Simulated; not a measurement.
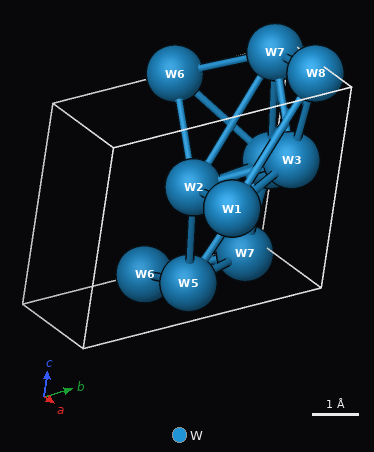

Solid W (set up in P1), before the relaxation. Style: ball-and-stick. Shown: the cell of the calculation, reduced to other axes, slightly off an axis. Lengths and directions refer to the drawn axes.

Case: all atoms moved at random, sigma 0.25 Å for each component; relaxed back.

All numbers below come from DFT PBE, scalar-relativistic, plane waves, PAW.

Input
```yaml
crystal:
  lattice:
    - [0.0, 4.0370062299, -4.0370062299]
    - [4.0370062299, 4.0370062299, 0.0]
    - [4.0370062299, 0.0, -4.0370062299]
  atoms:
    - { symbol: W, position: [0.5835267886, -9.00356e-05, 0.5022406146] }
    - { symbol: W, position: [0.5265491, 0.4546996697, 0.5306248338] }
    - { symbol: W, position: [-0.0609666227, 0.041942875, 0.5395033873] }
    - { symbol: W, position: [-0.0372850261, 0.4979446668, 0.4470840056] }
    - { symbol: W, position: [0.573126139, -0.0764278247, 0.0354516905] }
    - { symbol: W, position: [0.5100122153, 0.4818568947, -0.0034236327] }
    - { symbol: W, position: [-0.0829468858, 0.0186333022, -0.0066542977] }
    - { symbol: W, position: [-0.0120157084, 0.5814404517, -0.0448266015] }
basis:
  ecutwfc: 420
kpoints:
  mp_grid: { grid: [8, 8, 8] }
hamiltonian:
  xc: pbe
scf:
  occupations: { method: gaussian, width: 0.15 }
output:
  forces: true
  stress: true
  eigenvalues: true
relax:
  adjacent_minimum: "off"
  f_tol: 0.01
  max_steps: 80
  cell: { stress_tol: 0.1 }
```

Command:
```bash
dft run input.yaml --threads 2 --pin off --max-ram 5120MiB --backend cpu --events-out ev --progress --plain --runs-dir out
```

Question: Where does the relaxation end?

Answer: The energy falls by 1690 meV per atom in 10 accepted moves (12 points after the start). Largest force component: 11 eV/Å at the start, 0.00018 eV/Å at the end. Pressure: 49.65 GPa at the start and 0.00 GPa at the end. At 2 points the geometry stayed and the basis and grid were re-selected for the new cell (energy shift of 1.2 meV per atom at most each time). The atom that moves furthest relative to the cell is W1 (0.46 Å along [1 −1 0]). The drawn cell changes as follows: a 5.709 → 6.366 Å (+11.5 %), b = c 5.709 → 5.513 Å (−3.4 %), α 60.0° → 70.5°, β 60.0° → 54.7°, γ 60.0° → 54.7°; the volume changes by −2.0 %. Near-neighbour distances that change, for instance: W4–W5 4.842 → 3.183 Å, W2–W7 4.634 → 3.183 Å, W1–W8 4.615 → 3.183 Å, W3–W6 4.171 → 3.183 Å. New near contacts form: W3–W6 (4.17 → 3.18 Å). The space group (tolerance 0.01 Å) goes from P1 (No. 1) to Im-3m (No. 229). The run took 7.1 min on 2 threads of AMD EPYC 9R45 96-Core Processor (Zen 5), on a shared host, peak memory 1.7 GiB.

After the run, drawn alike:

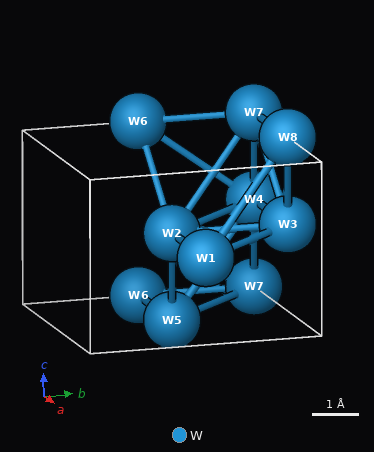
